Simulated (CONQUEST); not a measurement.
# Energy of CuPd along an even scaling of the cell

System: CuPd (Pm-3m, 2 atoms in the cell).
Method: Kohn-Sham DFT of a periodic cell, PBE, PseudoDojo NC PBE, no spin polarisation (CONQUEST 1.3).

The 7 runs differ only in the geometry, by an even scaling of the cell at fixed fractional positions. The structure derives from an entry of the Crystallography Open Database.

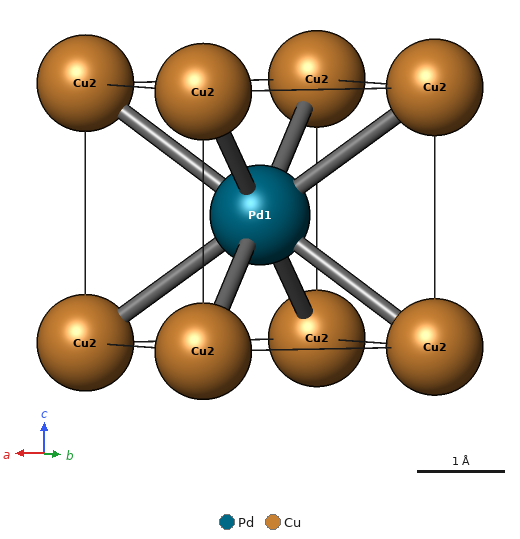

Figure 1. The structure of run 4 (ball-and-stick view of the cell of the calculation, seen at an oblique angle; atoms are numbered from 1 in the order of the input).

**Input of run 4**
```
IO.Title CuPd
IO.Coordinates coords.dat
IO.FractionalAtomicCoords T
IO.Iprint 2
IO.Iprint_init 1
General.NumberOfSpecies 2
General.PseudopotentialType hamann
AtomMove.TypeOfRun static
AtomMove.FullStress T
Grid.PointsAlongX 32
Grid.PointsAlongY 32
Grid.PointsAlongZ 32
DM.SolutionMethod diagon
Diag.MPMesh T
Diag.GammaCentred T
Diag.MPMeshX 8
Diag.MPMeshY 8
Diag.MPMeshZ 8
Diag.kT 0.00183747
minE.SCTolerance 1e-6
SC.MaxIters 100
IO.AtomChargeOutput T
%block ChemicalSpeciesLabel
1 106.420 Pd
2 63.550 Cu
%endblock
```

Command:
```bash
Conquest
```

Lattice vectors (Å) and fractional positions of run 4:
```
   2.988000    0.000000    0.000000
   0.000000    2.988000    0.000000
   0.000000    0.000000    2.988000
Pd  0.500000  0.500000  0.500000
Cu  0.000000  0.000000  0.000000
```

Run 6 has the same physical settings and fractional positions; its lattice vectors (Å) are:
```
   3.027320    0.000000    0.000000
   0.000000    3.027320    0.000000
   0.000000    0.000000    3.027320
```

**Results, with one run withheld**

| run | volume per atom (Å³) | free energy per atom, from the lowest run given (meV) | pressure (GPa) |
| --- | --- | --- | --- |
| 1 | 12.538 | 64.96 | 19.06 |
| 2 | 12.805 | 37.86 | 13.63 |
| 3 | 13.072 | 18.70 | 9.50 |
| 4 | 13.339 | 5.91 | 5.50 |
| 5 | 13.605 | 0.00 | 2.13 |
| 6 | 13.872 | ? | ? |
| 7 | 14.139 | 2.06 | −3.76 |

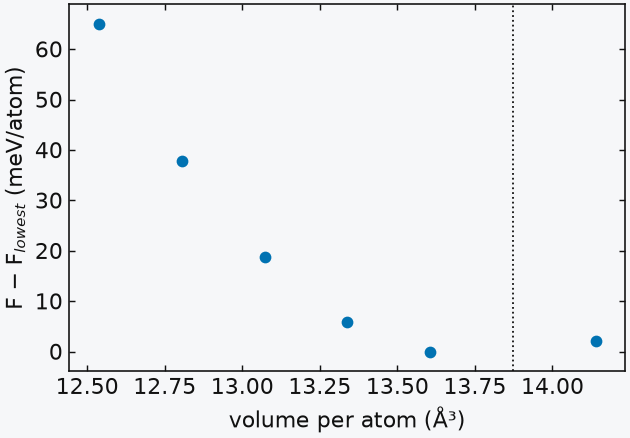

Figure 2. Free energy per atom of the runs given; the dotted line marks run 6.

What should run 6 give?

A cubic polynomial in V^(−2/3) (the Birch–Murnaghan form), fitted to the 6 runs given, misses them by at most 0.28 meV per atom. With x = V^(−2/3) − 0.17875 Å⁻², it reads F = 10.377 + 4870 x + 5.1362e+05 x² + 2.8859e+06 x³ (meV per atom). At run 6 it gives −1.33 meV per atom, and the run itself gives −1.55. The slope of the fit gives a pressure −dF/dV of −0.74 GPa there, and the run prints −0.34 GPa. The two needn't agree exactly: the fit is approximate, and the printed stress carries an error of its own. The fit has its minimum at 13.801 Å³ per atom, where V d²F/dV² gives 147 GPa: the bulk modulus at this level, since symmetry fixes the shape and the positions.

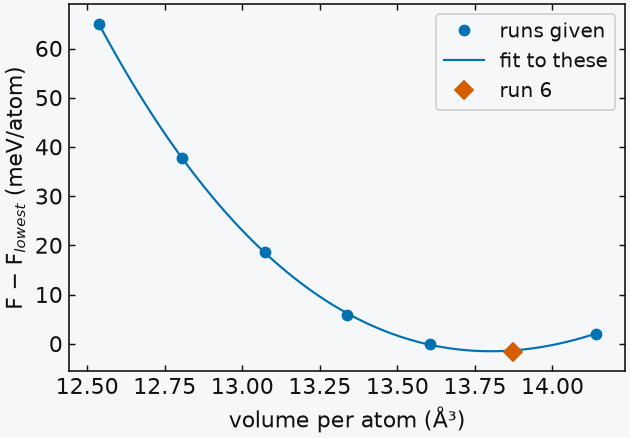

Figure 3. The fit and the withheld run.

**Some lines of the output (run 6)**
```
[...]
          DFT Total Energy                 :      -325.097662105200584 Ha
          Free Energy (E-TS)               :      -325.106287911176082 Ha
          DFT Total Energy                 :      -325.103568989698829 Ha
          Free Energy (E-TS)               :      -325.105829803961171 Ha
          DFT Total Energy                 :      -325.105322015292472 Ha
          Free Energy (E-TS)               :      -325.105832533927412 Ha
          DFT Total Energy                 :      -325.105296938898789 Ha
          Free Energy (E-TS)               :      -325.105826772003240 Ha
          DFT Total Energy                 :      -325.105325570474406 Ha
          Free Energy (E-TS)               :      -325.105826476792402 Ha
          DFT Total Energy                 :      -325.105325089223015 Ha
      | Free Energy as E-TS      =      -325.105826476792402 Ha
      |* DFT total energy        =      -325.105325089223015 Ha
    force: Average pressure:     -0.33541473 GPa
```

Notes: With a small basis of atomic orbitals these values can differ much from converged plane-wave results.

Time and hardware: 7 timed runs behind this (PBE equation of state) took 94 s to 1.8 min of wall time each (median 1.7 min), on one thread of Intel Xeon Platinum 8488C (Sapphire Rapids). The hosts were shared with other jobs.
